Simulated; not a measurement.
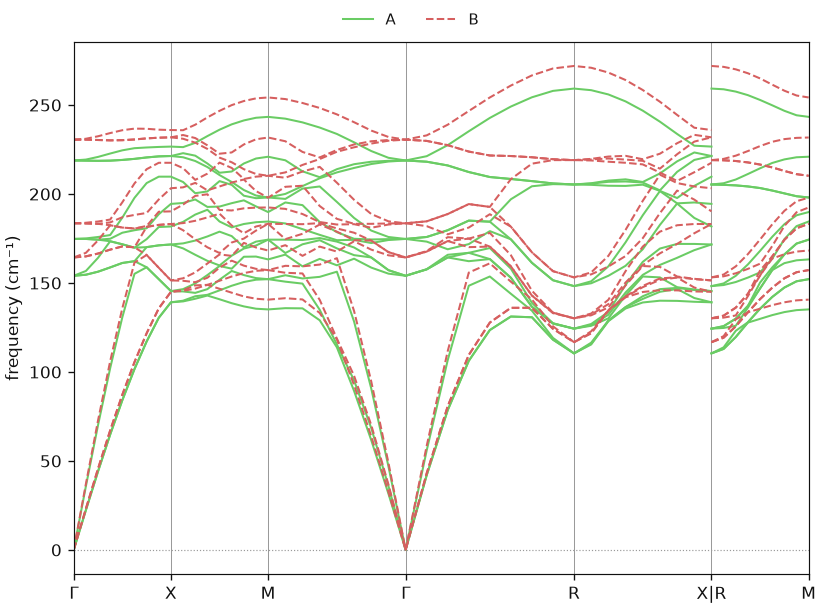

The figure compares two calculations of the phonon dispersion along Γ–X–M–Γ–R–X|R–M. The first is for NbRh₃, space group Pm-3m (No. 221).

Cell as given: a = 3.847 Å, b = 3.847 Å, c = 3.847 Å, α = 90.00°, β = 90.00°, γ = 90.00°; 4 atoms.

Method: harmonic phonon frequencies at points of high symmetry, interpolated from the force constants of a q mesh with the long-range term in polar insulators, imaginary frequencies are negative; plane waves with PAW datasets, Γ-centred k mesh. Level: PBEsol, no spin polarisation.

wave cutoff 420 eV; k mesh 12×12×12; occupations Fermi–Dirac; smearing width 0.15 eV; pressure 0 GPa; phonon method linear response; q mesh 2×2×2.

In the second, the cell is compressed by 2.0 % in volume, to 13.95 Å³/atom.

Question: Which of A and B is the second calculation, and what did the change do?

Answer: B. The highest frequency on the path rises from 259.2 to 271.9 cm⁻¹ (+4.9 %) and the lowest frequency at R rises from 110.4 to 116.7 cm⁻¹ (+5.7 %). The shift of the highest frequency on the path amounts to a Grüneisen parameter of 2.37.

For both, limits of the calculation: levels loosely converged; metal sensitive to the k mesh.

Cost: of two timed runs behind this (PBEsol phonon), the shorter took 15 min of wall time and the longer 17 min, on 2 threads (processor not recorded). The program was a development build.
